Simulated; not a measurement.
# A series of single points on HfO2

System: HfO2 (6 atoms in the cell).
Method: DFT PBE, scalar-relativistic, plane waves, PAW, no spin polarisation.

The 5 runs differ only in the geometry, by a shift of atoms along one path in a fixed cell. The shift s is measured from run 3: Hf1 moves along the Cartesian direction (0.71, −0.71, 0.00). The structure derives from a Materials Project entry.

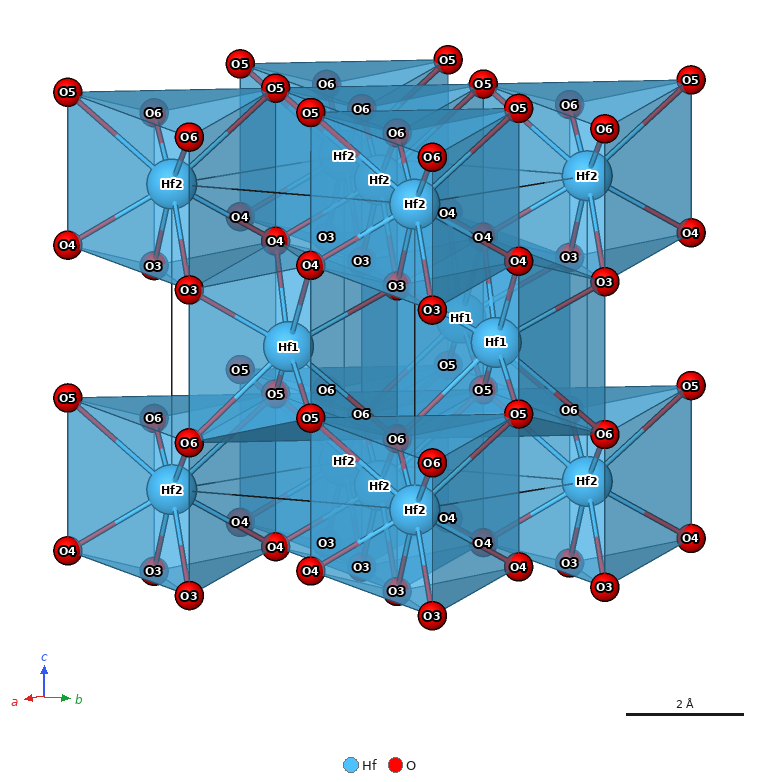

Figure 1. The structure of run 3 (polyhedral view of the cell 2 times as large as that of the calculation, set on its symmetry axes, seen at an oblique angle; polyhedra are completed across the faces of the cell; atoms are numbered from 1 in the order of the input).

### Input of run 3
```yaml
crystal:
  lattice:
    - [3.604304784, 0.0, 0.0]
    - [0.0, 3.604304784, 0.0]
    - [0.0, 0.0, 5.2639672632]
  atoms:
    - { symbol: Hf, position: [0.5196183959, 0.4803816041, 0.5] }
    - { symbol: Hf, position: [0.0, 0.0, 0.0] }
    - { symbol: O, position: [0.0, 0.5, 0.6932520948] }
    - { symbol: O, position: [0.5, 0.0, 0.8067479052] }
    - { symbol: O, position: [0.5, 0.0, 0.3067479052] }
    - { symbol: O, position: [0.0, 0.5, 0.1932520948] }
basis:
  ecutwfc: 420
kpoints:
  mp_grid: { grid: [6, 6, 4] }
hamiltonian:
  xc: pbe
scf:
  occupations: { method: gaussian, width: 0.05 }
output:
  forces: true
  stress: true
  eigenvalues: true
```

Command:
```bash
dft run input.yaml --threads 1 --pin off --max-ram 2560MiB --backend cpu --events-out ev --progress --plain --runs-dir out
```

Lattice vectors (Å) and fractional positions of run 3:
```
   3.604305    0.000000    0.000000
   0.000000    3.604305    0.000000
   0.000000    0.000000    5.263967
Hf  0.519618  0.480382  0.500000
Hf  0.000000  0.000000  0.000000
O   0.000000  0.500000  0.693252
O   0.500000  0.000000  0.806748
O   0.500000  0.000000  0.306748
O   0.000000  0.500000  0.193252
```

Run 4 differs from it as follows:
```diff
-    - { symbol: Hf, position: [0.5196183959, 0.4803816041, 0.5] }
+    - { symbol: Hf, position: [0.5261513217, 0.4738486783, 0.5] }
```

### Results, with one run withheld

| run | shift s of Hf1 (Å) | free energy per atom, from the lowest run given (meV) | pressure (GPa) | gap on the mesh (eV) | force along the path (eV/Å) |
| --- | --- | --- | --- | --- | --- |
| 1 | −0.3000 | 30.56 | 2.53 | 4.75 | 2.193 |
| 2 | −0.1667 | 0.00 | 0.30 | 4.68 | 0.643 |
| 3 | 0.0000 | 4.51 | 0.65 | 4.69 | −0.986 |
| 4 | 0.0333 | ? | ? | ? | ? |
| 5 | 0.0667 | 19.63 | 1.76 | 4.73 | −1.755 |

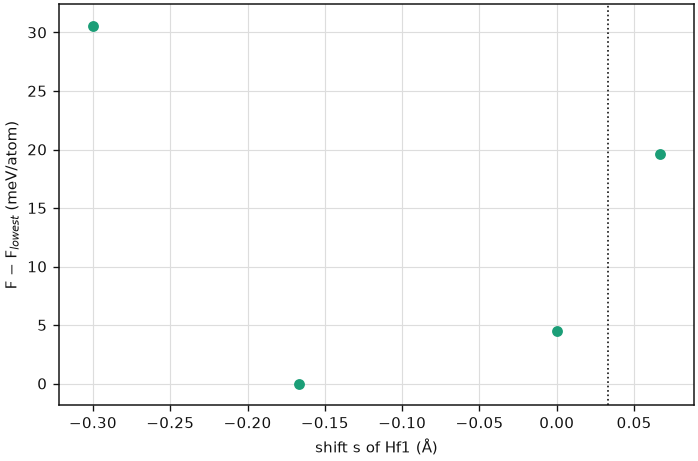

Figure 2. Free energy per atom of the runs given; the dotted line marks run 4.

What should run 4 give?

A quadratic polynomial in the coordinate, fitted to the 4 runs given, misses them by under 0.01 meV per atom. With x = s + 0.1000, it reads F = −3.8958 − 1.3576 x + 854.63 x² (meV per atom). At run 4 it gives 11.11 meV per atom, and the run itself gives 10.99. The slope of the fit gives a force −dF/ds of −1.359 eV/Å along the path (summed over the atoms that move), and the printed forces give −1.354 eV/Å. The fit has its minimum at s = −0.0992 Å. The gap on the mesh lies between 4.68 eV (run 2) and 4.75 eV (run 1); run 4 has 4.71 eV. These are gaps of this functional on this mesh, which can miss the band edges; they aren't the measured gap.

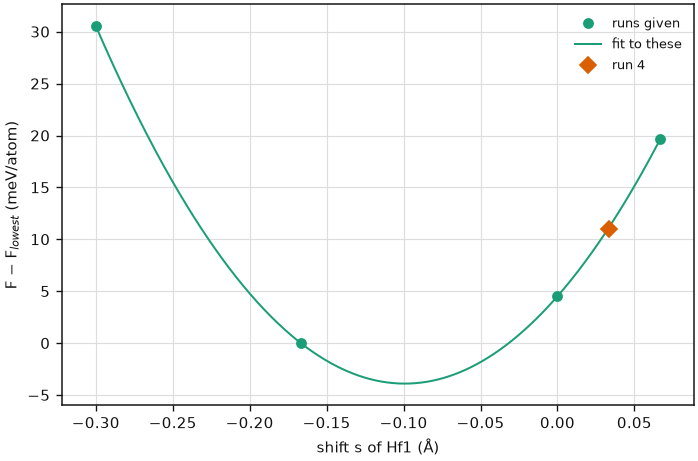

Figure 3. The fit and the withheld run.

### Output, shortened to warnings, some set-up lines, iterations and results (run 4)
```
Basis set: ecut = 420 eV, 1321 PW (Γ), exchange–correlation on 50×50×72 points (8 copies of the dense FFT grid, shifted against one another)
Symmetry: 2 space group operations
k-points: 47 of 144 (time reversal used)
Initial density: superposition of atomic densities (neutral atoms: chi_scale 0, normalization atom), corrected by the library's trained network
[...]
SCF iter   1: F=—  HF=-33722.951179 eV  |F-HF|=—  |Δ(HF+E_count)|=         —  Δρ=3.11e-3  dr2=1.90e-3  ethr=1.77e-3  ⟨swp⟩=5.8  Hψ=6887  notcnv=0
SCF iter   2: F=—  HF=-33722.952294 eV  |F-HF|=—  |Δ(HF+E_count)|=   1.11e-3  Δρ=1.68e-3  dr2=6.87e-4  ethr=2.51e-6  ⟨swp⟩=2.4  Hψ=4388  notcnv=0
SCF iter   3: F=—  HF=-33722.952746 eV  |F-HF|=—  |Δ(HF+E_count)|=   4.52e-4  Δρ=4.12e-4  dr2=9.29e-5  ethr=9.03e-7  ⟨swp⟩=2.0  Hψ=3429  notcnv=0
SCF iter   4: F=—  HF=-33722.952656 eV  |F-HF|=—  |Δ(HF+E_count)|=   8.92e-5  Δρ=1.50e-4  dr2=1.40e-5  ethr=1.22e-7  ⟨swp⟩=2.0  Hψ=3707  notcnv=0
SCF iter   5: F=—  HF=-33722.952664 eV  |F-HF|=—  |Δ(HF+E_count)|=   7.76e-6  Δρ=6.71e-5  dr2=3.57e-6  ethr=1.84e-8  ⟨swp⟩=2.2  Hψ=3384  notcnv=0
SCF iter   6: F=—  HF=-33722.952667 eV  |F-HF|=—  |Δ(HF+E_count)|=   2.88e-6  Δρ=2.81e-5  dr2=6.66e-7  ethr=4.70e-9  ⟨swp⟩=2.0  Hψ=3324  notcnv=0
SCF iter   7: F=—  HF=-33722.952667 eV  |F-HF|=—  |Δ(HF+E_count)|=   3.94e-7  Δρ=1.47e-5  dr2=1.10e-7  ethr=8.77e-10  ⟨swp⟩=2.0  Hψ=3392  notcnv=0
SCF iter   8: F=-33722.952668 eV  HF=-33722.952668 eV  |F-HF|=1.07e-8  |Δ(HF+E_count)|=   1.40e-7  Δρ=6.13e-6  dr2=1.83e-8  ethr=1.32e-10  ⟨swp⟩=6.8  Hψ=8363  notcnv=0
SCF 1 converged in 8 iterations: F = -33722.952668 eV  dr2 = 1.83e-8
SCF converged after 8 iterations
Free energy (F): -33722.952668 eV
Harris-Foulkes:  -33722.952668 eV  (|F-HF|=1.07e-8)
Internal energy: -33722.952668 eV  (E = F + TS)
E sigma→0 (E₀):  -33722.952668 eV
Fermi energy:    16.693580 eV
--- Per-component energies (eV) ---
  E_band       = 30.254730
  E_kinetic    = 1542.794066
  E_local      = -11861.222073  (includes V_loc(G=0)·N_el)
  E_nonlocal   = -2294.179821
  E_hartree    = 5421.779038
  E_xc         = -895.247256
  E_vxc        = -909.179903  (∫ρ·V_xc dr)
  E_paw        = -14486.145092  (= ΣΔE_a)
  E_vpaw       = 2708.478534  (= ΣTr[D̂ρ^β])
  E_aug_tail   = 0.010043  (compensation charges beyond the density's cutoff)
  E_ewald      = -11150.741571
  E_smearing   = -0.000000  (= −TS)
  E_closure    = -0.000000  (closes the sum)
  Σ components = -33722.952668   (vs F -33722.952668, Δ=0.00e0)
--- Forces (eV/Å), atoms counted from 1 ---
  atom   1  Hf    -0.95740278     0.95740278     0.00000000
  atom   2  Hf     0.04693462    -0.04693462     0.00000000
  atom   3  O      0.90970153    -0.12661998     0.16761135
  atom   4  O      0.07571812     0.20155957     0.01202782
  atom   5  O      0.12661998    -0.90970153    -0.16761135
  atom   6  O     -0.20155957    -0.07571812    -0.01202782
  max |Σ_I F_I| component: 1.19e-5 eV/Å
--- Stress (GPa, compression-positive) ---
        1.221742       0.038838       2.905331
        0.038838       1.221742       2.905331
        2.905331       2.905331       0.958654
  P = ⅓ Tr σ = 1.1340 GPa (11.340 kbar)
```

Notes: Spin–orbit coupling is left out, which matters for Hf.

Timing: 5 timed runs behind this (PBE single point; inputs of 6 atoms) took 11 s of wall time each, on one thread of Arm Neoverse V2. The hosts were shared, and the program was a development build.
